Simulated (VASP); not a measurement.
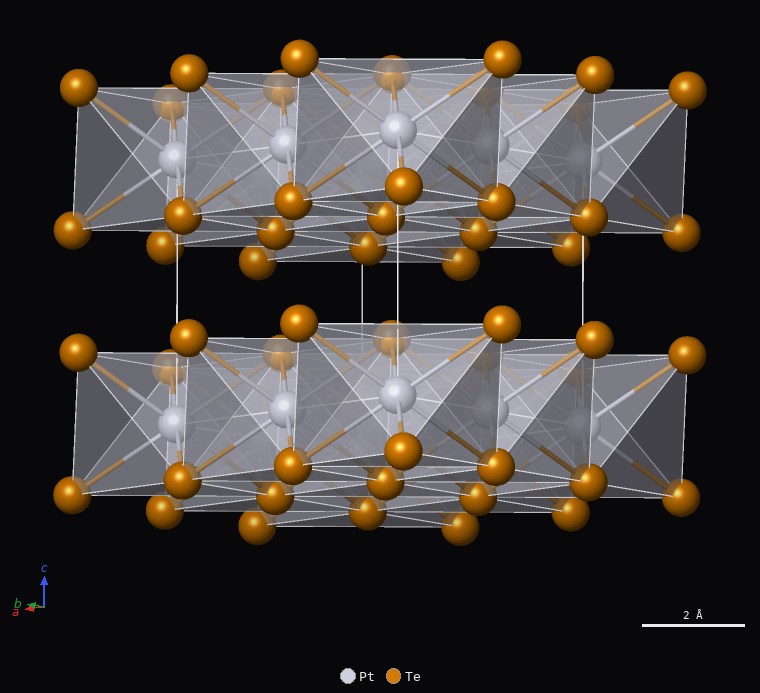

The structure as given in the input (polyhedral view of the cell of the calculation, seen at an oblique angle; polyhedra are completed across the faces of the cell).

# Molecular dynamics, with input and output: PtTe$_{2}$ (part 1 of 5)

The run: molecular dynamics of PtTe$_{2}$ (P-1, 12 atoms in the cell). Method and program: Kohn-Sham DFT of a periodic cell, LDA, VASP PAW LDA potentials, materialsproject, no spin polarisation (VASP 6.6.1).

The structure derives from an entry of the Crystallography Open Database. It belongs to a series of runs on one base structure; here: cell strained at random at fixed volume.

INCAR
```
SYSTEM = Te2Pt
PREC = Normal
ENCUT = 420
EDIFF = 1E-5
ISMEAR = 0
SIGMA = 0.1
LREAL = Auto
LASPH = .True.
NELM = 80
ALGO = Fast
ISIF = 2
LWAVE = .False.
LCHARG = .False.
IBRION = 0
NSW = 50
POTIM = 3
TEBEG = 1000
TEEND = 1000
ISYM = 0
NELMIN = 4
RANDOM_SEED = 881838 0 0
MDALGO = 2
SMASS = 0
```

KPOINTS
```
regular mesh
0
Gamma
  2 2 2
  0 0 0
```

POSCAR
```
Te2Pt
1.0
    8.0289600000     -0.0332460000     -0.0126900000
   -4.0432720000      6.9374280000      0.0061460000
   -0.0082300000     -0.0001490000      5.2138540000
Pt Te
4 8
Cartesian
    0.0000000000      0.0000000000      0.0000000000
   -2.0216360000      3.4687140000      0.0030730000
    4.0144800000     -0.0166230000     -0.0063450000
    1.9928440000      3.4520910000     -0.0032720000
    1.9962688341      1.1450442495      3.9071848333
   -0.0253671663      4.6137582502      3.9102578333
    6.0107488337      1.1284212502      3.9008398333
    3.9891128337      4.5971352502      3.9039128333
   -0.0116548341      2.3068977505      1.3033971667
   -2.0332908337      5.7756117498      1.3064701667
    4.0028251667      2.2902747505      1.2970521667
    1.9811891667      5.7589887505      1.3001251667
```

Launch command:
```bash
cat potpaw_LDA.64/Pt/POTCAR potpaw_LDA.64/Te/POTCAR > POTCAR
mpirun -np 1 vasp_std > vasp.out
```

OSZICAR
```
N       E                     dE             d eps       ncg     rms          rms(c)
DAV:   1     0.444387799374E+03    0.44439E+03   -0.32648E+04   832   0.123E+03
DAV:   2    -0.348971568400E+02   -0.47928E+03   -0.46666E+03  1020   0.233E+02
DAV:   3    -0.666688512393E+02   -0.31772E+02   -0.31222E+02   988   0.596E+01
DAV:   4    -0.675521534097E+02   -0.88330E+00   -0.87356E+00  1072   0.104E+01
DAV:   5    -0.675711951189E+02   -0.19042E-01   -0.18977E-01   972   0.161E+00    0.288E+01
RMM:   6    -0.659959939212E+02    0.15752E+01   -0.89361E+00   832   0.109E+01    0.165E+01
RMM:   7    -0.656047281771E+02    0.39127E+00   -0.14097E+00   832   0.444E+00    0.739E+00
RMM:   8    -0.655009775137E+02    0.10375E+00   -0.35958E-01   832   0.250E+00    0.602E-01
RMM:   9    -0.655034593963E+02   -0.24819E-02   -0.84245E-02   850   0.858E-01    0.435E-01
RMM:  10    -0.655037745202E+02   -0.31512E-03   -0.16687E-02   835   0.532E-01    0.249E-01
RMM:  11    -0.655033827028E+02    0.39182E-03   -0.50902E-03   876   0.216E-01    0.639E-02
RMM:  12    -0.655034425928E+02   -0.59890E-04   -0.99483E-04   905   0.967E-02    0.385E-02
RMM:  13    -0.655034436946E+02   -0.11018E-05   -0.14712E-04   826   0.360E-02    0.309E-02
RMM:  14    -0.655034383029E+02    0.53917E-05   -0.34034E-05   593   0.228E-02
      1 T=  1001. E= -.64080798E+02 F= -.65503438E+02 E0= -.65489930E+02  EK= 0.14226E+01 SP= 0.00E+00 SK= 0.00E+00
       N       E                     dE             d eps       ncg     rms          rms(c)
DAV:   1    -0.654900355478E+02    0.13408E-01   -0.31993E+00   852   0.600E+00    0.899E-01
RMM:   2    -0.654954987755E+02   -0.54632E-02   -0.61740E-02   832   0.108E+00    0.175E-01
RMM:   3    -0.654963350036E+02   -0.83623E-03   -0.97769E-03   865   0.431E-01    0.140E-01
RMM:   4    -0.654964253606E+02   -0.90357E-04   -0.19614E-03   874   0.186E-01    0.134E-01
RMM:   5    -0.654963563251E+02    0.69035E-04   -0.55033E-04   847   0.104E-01    0.313E-02
RMM:   6    -0.654963663671E+02   -0.10042E-04   -0.14499E-04   870   0.500E-02    0.114E-02
RMM:   7    -0.654963663546E+02    0.12505E-07   -0.30266E-05   541   0.205E-02
      2 T=   995. E= -.64081096E+02 F= -.65496366E+02 E0= -.65482887E+02  EK= 0.14152E+01 SP= 0.20E-04 SK= 0.23E-07
       N       E                     dE             d eps       ncg     rms          rms(c)
DAV:   1    -0.654696896658E+02    0.26677E-01   -0.14609E-02  1080   0.141E+00    0.143E-01
RMM:   2    -0.654700455606E+02   -0.35589E-03   -0.39837E-03   834   0.238E-01    0.423E-02
RMM:   3    -0.654700666135E+02   -0.21053E-04   -0.41855E-04   846   0.764E-02    0.449E-02
RMM:   4    -0.654700756454E+02   -0.90319E-05   -0.98652E-05   724   0.320E-02
      3 T=   977. E= -.64080829E+02 F= -.65470076E+02 E0= -.65456702E+02  EK= 0.13894E+01 SP= -.12E-03 SK= 0.14E-05
       N       E                     dE             d eps       ncg     rms          rms(c)
DAV:   1    -0.654259210145E+02    0.44146E-01   -0.11683E-02  1056   0.130E+00    0.779E-02
RMM:   2    -0.654259589827E+02   -0.37968E-04   -0.56752E-04   833   0.844E-02    0.578E-02
RMM:   3    -0.654259681602E+02   -0.91774E-05   -0.11116E-04   802   0.403E-02    0.331E-02
RMM:   4    -0.654259694236E+02   -0.12635E-05   -0.29236E-05   518   0.204E-02
      4 T=   946. E= -.64081825E+02 F= -.65425969E+02 E0= -.65412777E+02  EK= 0.13452E+01 SP= -.10E-02 SK= 0.34E-04
       N       E                     dE             d eps       ncg     rms          rms(c)
DAV:   1    -0.653639430514E+02    0.62025E-01   -0.11208E-02  1288   0.127E+00    0.119E-01
RMM:   2    -0.653639688725E+02   -0.25821E-04   -0.49097E-04   832   0.833E-02    0.627E-02
RMM:   3    -0.653639758579E+02   -0.69854E-05   -0.82241E-05   764   0.359E-02    0.184E-02
RMM:   4    -0.653639760505E+02   -0.19263E-06   -0.23404E-05   498   0.191E-02
      5 T=   904. E= -.64081886E+02 F= -.65363976E+02 E0= -.65351019E+02  EK= 0.12857E+01 SP= -.39E-02 SK= 0.24E-03
       N       E                     dE             d eps       ncg     rms          rms(c)
DAV:   1    -0.652882500767E+02    0.75726E-01   -0.10796E-02  1100   0.122E+00    0.336E-02
RMM:   2    -0.652882821900E+02   -0.32113E-04   -0.47304E-04   832   0.890E-02    0.290E-02
RMM:   3    -0.652882848880E+02   -0.26980E-05   -0.57547E-05   647   0.304E-02    0.236E-02
RMM:   4    -0.652882859736E+02   -0.10856E-05   -0.12866E-05   482   0.138E-02
      6 T=   855. E= -.64082228E+02 F= -.65288286E+02 E0= -.65275611E+02  EK= 0.12151E+01 SP= -.10E-01 SK= 0.97E-03
       N       E                     dE             d eps       ncg     rms          rms(c)
DAV:   1    -0.652006450094E+02    0.87640E-01   -0.10392E-02   920   0.119E+00    0.358E-02
RMM:   2    -0.652006655554E+02   -0.20546E-04   -0.29964E-04   830   0.697E-02    0.142E-02
RMM:   3    -0.652006688325E+02   -0.32771E-05   -0.42887E-05   575   0.255E-02    0.657E-03
RMM:   4    -0.652006694328E+02   -0.60032E-06   -0.10208E-05   482   0.117E-02
      7 T=   800. E= -.64081801E+02 F= -.65200669E+02 E0= -.65188296E+02  EK= 0.11372E+01 SP= -.21E-01 SK= 0.29E-02
       N       E                     dE             d eps       ncg     rms          rms(c)
DAV:   1    -0.651059516537E+02    0.94717E-01   -0.10189E-02   980   0.113E+00    0.230E-02
RMM:   2    -0.651059808093E+02   -0.29156E-04   -0.38694E-04   830   0.798E-02    0.164E-02
RMM:   3    -0.651059819767E+02   -0.11674E-05   -0.35622E-05   547   0.237E-02    0.125E-02
RMM:   4    -0.651059822704E+02   -0.29375E-06   -0.68088E-06   472   0.971E-03
      8 T=   743. E= -.64082099E+02 F= -.65105982E+02 E0= -.65093914E+02  EK= 0.10564E+01 SP= -.40E-01 SK= 0.71E-02
       N       E                     dE             d eps       ncg     rms          rms(c)
DAV:   1    -0.650063096704E+02    0.99672E-01   -0.98408E-03   900   0.109E+00    0.244E-02
RMM:   2    -0.650063315899E+02   -0.21920E-04   -0.30005E-04   821   0.649E-02    0.918E-03
RMM:   3    -0.650063351929E+02   -0.36030E-05   -0.37248E-05   531   0.226E-02    0.735E-03
RMM:   4    -0.650063358535E+02   -0.66055E-06   -0.78815E-06   480   0.102E-02
      9 T=   687. E= -.64082005E+02 F= -.65006336E+02 E0= -.64994557E+02  EK= 0.97628E+00 SP= -.67E-01 SK= 0.15E-01
       N       E                     dE             d eps       ncg     rms          rms(c)
DAV:   1    -0.649052924712E+02    0.10104E+00   -0.95743E-03   948   0.103E+00    0.289E-02
RMM:   2    -0.649053213169E+02   -0.28846E-04   -0.39678E-04   831   0.779E-02    0.137E-02
RMM:   3    -0.649053231341E+02   -0.18172E-05   -0.40116E-05   556   0.248E-02    0.924E-03
RMM:   4    -0.649053235568E+02   -0.42273E-06   -0.80914E-06   473   0.104E-02
     10 T=   633. E= -.64082221E+02 F= -.64905324E+02 E0= -.64893806E+02  EK= 0.90026E+00 SP= -.10E+00 SK= 0.28E-01
       N       E                     dE             d eps       ncg     rms          rms(c)
DAV:   1    -0.648051159719E+02    0.10021E+00   -0.92205E-03   864   0.987E-01    0.227E-02
RMM:   2    -0.648051369627E+02   -0.20991E-04   -0.29212E-04   826   0.630E-02    0.988E-03
RMM:   3    -0.648051408659E+02   -0.39032E-05   -0.41327E-05   538   0.212E-02    0.817E-03
RMM:   4    -0.648051414675E+02   -0.60154E-06   -0.75970E-06   476   0.922E-03
     11 T=   585. E= -.64082225E+02 F= -.64805141E+02 E0= -.64793853E+02  EK= 0.83113E+00 SP= -.16E+00 SK= 0.48E-01
       N       E                     dE             d eps       ncg     rms          rms(c)
DAV:   1    -0.647093638477E+02    0.95777E-01   -0.90498E-03   860   0.945E-01    0.250E-02
RMM:   2    -0.647093839019E+02   -0.20054E-04   -0.29671E-04   827   0.665E-02    0.100E-02
RMM:   3    -0.647093855664E+02   -0.16645E-05   -0.29904E-05   510   0.209E-02    0.537E-03
RMM:   4    -0.647093858556E+02   -0.28920E-06   -0.56435E-06   467   0.850E-03
     12 T=   543. E= -.64082245E+02 F= -.64709386E+02 E0= -.64698293E+02  EK= 0.77226E+00 SP= -.22E+00 SK= 0.76E-01
       N       E                     dE             d eps       ncg     rms          rms(c)
DAV:   1    -0.646216997974E+02    0.87686E-01   -0.85992E-03   800   0.908E-01    0.182E-02
RMM:   2    -0.646217135645E+02   -0.13767E-04   -0.20725E-04   807   0.541E-02    0.858E-03
RMM:   3    -0.646217161762E+02   -0.26118E-05   -0.29086E-05   517   0.178E-02    0.700E-03
RMM:   4    -0.646217166565E+02   -0.48024E-06   -0.55675E-06   467   0.774E-03
     13 T=   512. E= -.64082165E+02 F= -.64621717E+02 E0= -.64610791E+02  EK= 0.72757E+00 SP= -.30E+00 SK= 0.12E+00
       N       E                     dE             d eps       ncg     rms          rms(c)
DAV:   1    -0.645440063900E+02    0.77710E-01   -0.85552E-03   772   0.886E-01    0.202E-02
RMM:   2    -0.645440195002E+02   -0.13110E-04   -0.20781E-04   800   0.551E-02    0.983E-03
RMM:   3    -0.645440208587E+02   -0.13585E-05   -0.22294E-05   501   0.178E-02    0.671E-03
RMM:   4    -0.645440211384E+02   -0.27973E-06   -0.45070E-06   468   0.757E-03
     14 T=   492. E= -.64082428E+02 F= -.64544021E+02 E0= -.64533239E+02  EK= 0.69894E+00 SP= -.40E+00 SK= 0.16E+00
       N       E                     dE             d eps       ncg     rms          rms(c)
DAV:   1    -0.644762363934E+02    0.67784E-01   -0.85431E-03   704   0.880E-01    0.197E-02
RMM:   2    -0.644762446999E+02   -0.83065E-05   -0.13781E-04   781   0.449E-02    0.739E-03
RMM:   3    -0.644762463136E+02   -0.16137E-05   -0.18398E-05   499   0.151E-02    0.457E-03
RMM:   4    -0.644762466131E+02   -0.29947E-06   -0.38741E-06   456   0.676E-03
     15 T=   484. E= -.64082209E+02 F= -.64476247E+02 E0= -.64465592E+02  EK= 0.68795E+00 SP= -.52E+00 SK= 0.22E+00
       N       E                     dE             d eps       ncg     rms          rms(c)
DAV:   1    -0.644191807799E+02    0.57066E-01   -0.88084E-03   732   0.894E-01    0.150E-02
RMM:   2    -0.644191892971E+02   -0.85172E-05   -0.14666E-04   787   0.479E-02    0.798E-03
RMM:   3    -0.644191900652E+02   -0.76809E-06   -0.15289E-05   496   0.150E-02    0.463E-03
RMM:   4    -0.644191902228E+02   -0.15756E-06   -0.31910E-06   455   0.630E-03
     16 T=   489. E= -.64082360E+02 F= -.64419190E+02 E0= -.64408650E+02  EK= 0.69595E+00 SP= -.65E+00 SK= 0.29E+00
       N       E                     dE             d eps       ncg     rms          rms(c)
DAV:   1    -0.643719114289E+02    0.47279E-01   -0.91609E-03   692   0.924E-01    0.148E-02
RMM:   2    -0.643719182961E+02   -0.68671E-05   -0.12394E-04   782   0.434E-02    0.672E-03
RMM:   3    -0.643719193288E+02   -0.10327E-05   -0.13605E-05   490   0.144E-02    0.491E-03
RMM:   4    -0.643719195369E+02   -0.20811E-06   -0.31239E-06   456   0.641E-03
     17 T=   509. E= -.64082362E+02 F= -.64371920E+02 E0= -.64361484E+02  EK= 0.72443E+00 SP= -.81E+00 SK= 0.37E+00
       N       E                     dE             d eps       ncg     rms          rms(c)
DAV:   1    -0.643329002591E+02    0.39019E-01   -0.97560E-03   760   0.974E-01    0.161E-02
RMM:   2    -0.643329080256E+02   -0.77666E-05   -0.14253E-04   789   0.481E-02    0.822E-03
RMM:   3    -0.643329088074E+02   -0.78178E-06   -0.15719E-05   499   0.151E-02    0.543E-03
RMM:   4    -0.643329089899E+02   -0.18243E-06   -0.31128E-06   460   0.628E-03
     18 T=   545. E= -.64081552E+02 F= -.64332909E+02 E0= -.64322567E+02  EK= 0.77523E+00 SP= -.97E+00 SK= 0.45E+00
       N       E                     dE             d eps       ncg     rms          rms(c)
DAV:   1    -0.643008198781E+02    0.32089E-01   -0.10816E-02   776   0.104E+00    0.159E-02
RMM:   2    -0.643008291537E+02   -0.92756E-05   -0.15604E-04   790   0.503E-02    0.811E-03
RMM:   3    -0.643008300248E+02   -0.87114E-06   -0.15360E-05   495   0.162E-02    0.579E-03
RMM:   4    -0.643008302452E+02   -0.22037E-06   -0.33509E-06   453   0.691E-03
     19 T=   597. E= -.64081442E+02 F= -.64300830E+02 E0= -.64290564E+02  EK= 0.84873E+00 SP= -.12E+01 SK= 0.53E+00
       N       E                     dE             d eps       ncg     rms          rms(c)
DAV:   1    -0.642710265749E+02    0.29803E-01   -0.12004E-02   808   0.111E+00    0.195E-02
RMM:   2    -0.642710391298E+02   -0.12555E-04   -0.19635E-04   802   0.574E-02    0.922E-03
RMM:   3    -0.642710397948E+02   -0.66504E-06   -0.19397E-05   499   0.181E-02    0.611E-03
RMM:   4    -0.642710399668E+02   -0.17200E-06   -0.36012E-06   465   0.736E-03
     20 T=   664. E= -.64081629E+02 F= -.64271040E+02 E0= -.64260816E+02  EK= 0.94414E+00 SP= -.14E+01 SK= 0.60E+00
       N       E                     dE             d eps       ncg     rms          rms(c)
DAV:   1    -0.642388744142E+02    0.32165E-01   -0.13243E-02   764   0.120E+00    0.217E-02
RMM:   2    -0.642388894619E+02   -0.15048E-04   -0.23249E-04   808   0.617E-02    0.114E-02
RMM:   3    -0.642388902301E+02   -0.76816E-06   -0.21432E-05   500   0.198E-02    0.901E-03
RMM:   4    -0.642388904243E+02   -0.19417E-06   -0.42230E-06   465   0.811E-03
     21 T=   746. E= -.64081930E+02 F= -.64238890E+02 E0= -.64228648E+02  EK= 0.10602E+01 SP= -.16E+01 SK= 0.67E+00
       N       E                     dE             d eps       ncg     rms          rms(c)
DAV:   1    -0.642011266719E+02    0.37764E-01   -0.14798E-02   776   0.128E+00    0.278E-02
RMM:   2    -0.642011454538E+02   -0.18782E-04   -0.28233E-04   829   0.692E-02    0.109E-02
RMM:   3    -0.642011462215E+02   -0.76765E-06   -0.27607E-05   522   0.225E-02    0.688E-03
RMM:   4    -0.642011464901E+02   -0.26863E-06   -0.52976E-06   469   0.917E-03
     22 T=   842. E= -.64081918E+02 F= -.64201146E+02 E0= -.64190793E+02  EK= 0.11967E+01 SP= -.18E+01 SK= 0.71E+00
       N       E                     dE             d eps       ncg     rms          rms(c)
DAV:   1    -0.641545009743E+02    0.46645E-01   -0.16741E-02   888   0.137E+00    0.235E-02
RMM:   2    -0.641545266415E+02   -0.25667E-04   -0.36629E-04   827   0.766E-02    0.134E-02
RMM:   3    -0.641545274724E+02   -0.83100E-06   -0.30929E-05   546   0.246E-02    0.110E-02
RMM:   4    -0.641545277150E+02   -0.24259E-06   -0.59118E-06   464   0.990E-03
     23 T=   951. E= -.64082062E+02 F= -.64154528E+02 E0= -.64143955E+02  EK= 0.13519E+01 SP= -.20E+01 SK= 0.74E+00
       N       E                     dE             d eps       ncg     rms          rms(c)
DAV:   1    -0.640937583506E+02    0.60769E-01   -0.19058E-02   816   0.146E+00    0.261E-02
RMM:   2    -0.640937824364E+02   -0.24086E-04   -0.36222E-04   831   0.786E-02    0.138E-02
RMM:   3    -0.640937836894E+02   -0.12530E-05   -0.35495E-05   574   0.258E-02    0.105E-02
RMM:   4    -0.640937841304E+02   -0.44095E-06   -0.72018E-06   469   0.106E-02
     24 T=  1070. E= -.64081954E+02 F= -.64093784E+02 E0= -.64082887E+02  EK= 0.15208E+01 SP= -.22E+01 SK= 0.73E+00
       N       E                     dE             d eps       ncg     rms          rms(c)
DAV:   1    -0.640160046220E+02    0.77779E-01   -0.21681E-02   864   0.154E+00    0.348E-02
RMM:   2    -0.640160393713E+02   -0.34749E-04   -0.53035E-04   832   0.899E-02    0.165E-02
RMM:   3    -0.640160400390E+02   -0.66764E-06   -0.45381E-05   674   0.299E-02    0.110E-02
RMM:   4    -0.640160402348E+02   -0.19584E-06   -0.88709E-06   472   0.119E-02
```

The LDA dynamics run behind this (12 atoms in its input) took 6.3 min (wall time) on one MPI rank of Intel Xeon 6975P-C (Granite Rapids). The host was shared, so the time is rough.
